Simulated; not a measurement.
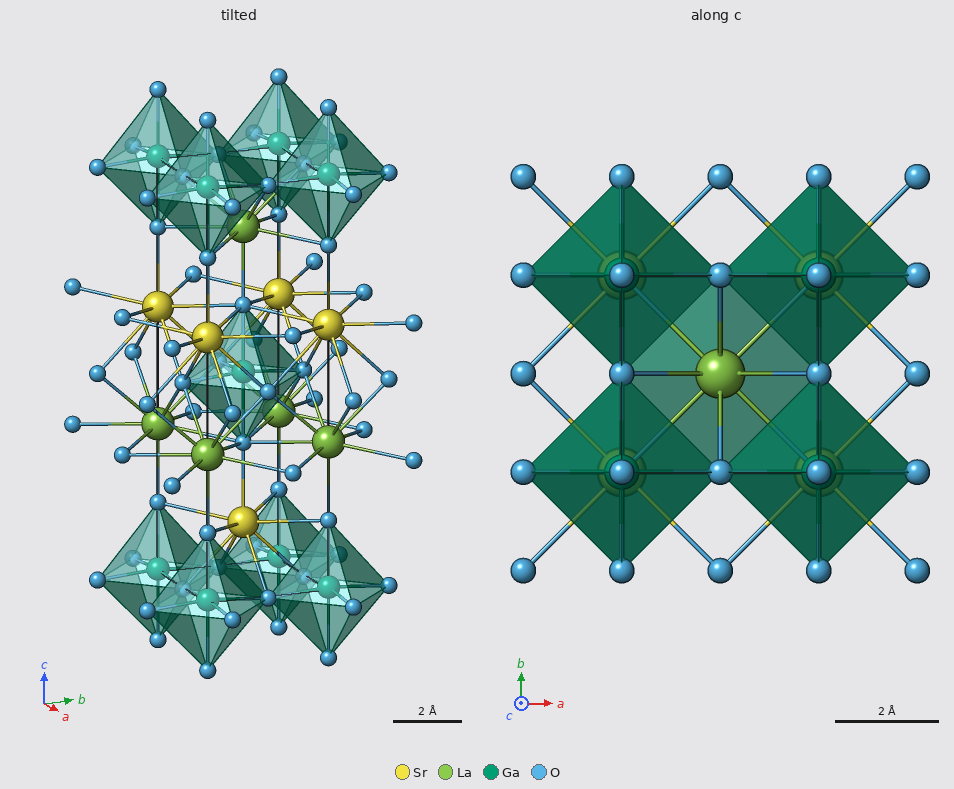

The image is a polyhedral drawing of a crystal, viewed slightly off an axis and along the c axis. One conventional unit cell is outlined, and atoms on its boundary appear in each equivalent place. Some atoms of the next cells are drawn as well.

SrLaGaO₄, space group I4mm (No. 107), a = 3.849 Å, b = 3.849 Å, c = 12.573 Å, α = 90.00°, β = 90.00°, γ = 90.00°. The initial geometry was a structure listed in the Materials Project. Earlier steps of the study, as a rule a relaxation of our own, may have changed the cell and positions, so they can lie some per cent off the listed ones. The program was used for an electronic-structure calculation on it.

This one geometry was computed with an electronic-structure code (DFT, plane waves, PAW) at five levels of theory: PBE, PBE with spin-orbit coupling, HSE06, r2SCAN and PBE0. It was relaxed beforehand with r2SCAN.

### Which level gives the highest pressure at this volume, and what does that say about its equilibrium volume?

Highest: PBE (3.8 GPa) and PBE with spin-orbit coupling (3.8 GPa), which points to the largest equilibrium volume. Lowest, with the smallest volume: HSE06 (-0.9 GPa) and PBE0 (-0.9 GPa). Levels within 0.5 GPa of each other can't be told apart.

### How does the band gap change with the level of theory?

PBE with spin-orbit coupling: a gap of 3.28 eV, indirect; PBE: a gap of 3.30 eV, indirect; r2SCAN: a gap of 3.75 eV, indirect; HSE06: a gap of 4.78 eV, indirect; PBE0: a gap of 5.52 eV, indirect.

### Collect the results in a table.

| level | cutoff (eV) | k-mesh of the run's cell | gap (eV) | pressure (GPa) |
| --- | --- | --- | --- | --- |
| PBE | 420 | 10×10×10 | 3.30 | 3.8 |
| PBE with spin-orbit coupling | 420 | 10×10×10 | 3.28 | 3.8 |
| HSE06 | 420 | 6×6×6 | 4.78 | -0.9 |
| r2SCAN | 500 | 10×10×10 | 3.75 | 0.0 |
| PBE0 | 420 | 6×6×6 | 5.52 | -0.9 |

Gaps are taken on the k-mesh or band path of each run.

Time and hardware: 5 timed runs behind this (inputs of 7 atoms) took 17 s to 5 min of wall time each (median 86 s), on 4 threads of Arm Neoverse V2. Of these: PBE band structure, 17 s; r2SCAN single point, 23 s; PBE0 single point, 4.8 min; HSE06 single point, 5 min. Launch command: `dft run input.yaml --threads 4 --pin off --max-ram 5529MiB --backend cpu --events-out ev --progress --plain --runs-dir out`. Each time covers all that its run computed. The hosts were shared with other jobs. The program was a development build.
